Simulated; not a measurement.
This input was run:

```
crystal:
  lattice:
    - [3.9862271156, 0.0, 0.0]
    - [-1.9931135578, 3.4521739474, 0.0]
    - [0.0, 0.0, 7.086632665]
  atoms:
    - { symbol: Eu, position: [0.0, 0.0, 0.0], spin: 7.28 }
    - { symbol: Mn, position: [0.3333333333, 0.6666666667, 0.6127389843], spin: 2.65 }
    - { symbol: Mn, position: [0.6666666667, 0.3333333333, 0.3872610157], spin: 2.65 }
    - { symbol: As, position: [0.3333333333, 0.6666666667, 0.273154952], spin: -0.11 }
    - { symbol: As, position: [0.6666666667, 0.3333333333, 0.726845048], spin: -0.11 }
basis:
  ecutwfc: 420
kpoints:
  mp_grid: { grid: [9, 9, 6] }
hamiltonian:
  xc: pbe
scf:
  occupations: { method: gaussian, width: 0.05 }
  lower_state_search: "off"
output:
  forces: true
  stress: true
  eigenvalues: true
  populations: true
  hubbard: { sites: [{ species: Eu, l: f }] }
magnetization:
  spin_polarized: true
relax:
  adjacent_minimum: "off"
  f_tol: 0.005
  max_steps: 80
  cell: { stress_tol: 0.05 }
```

Launched with:
```bash
dft run input.yaml --threads 8 --pin off --max-ram 14336MiB --backend cpu --events-out ev --progress --plain --runs-dir out
```

How will the Eu f shell be filled?

Counting eigenvalues over 0.6 as filled, Eu has 7 filled f states (f⁷), 7 up and 0 down; the eigenvalues sum to 6.8.

The run may have settled in a state above the lowest, so this need not be the ground state. Spin-orbit coupling is left out, which matters for Eu. Open shells can settle in several states, and this one need not be the lowest.

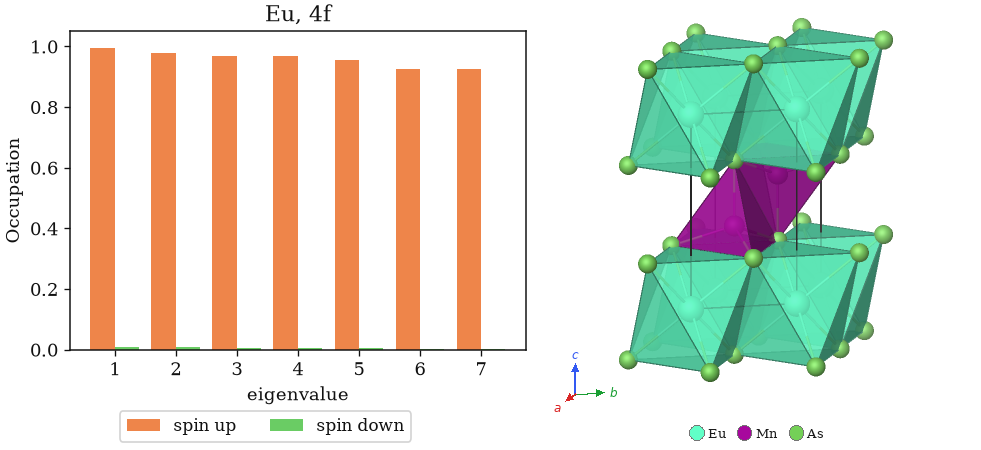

Eigenvalues of the local occupation matrix of the f shell (Löwdin-orthogonalised atomic projectors). The structure is drawn too.

The PBE cell relaxation behind this (5 atoms in its input) took 30 s on 8 threads of Arm Neoverse V1, with a peak memory of 0.93 GiB. The host was shared, and the program was a development build.
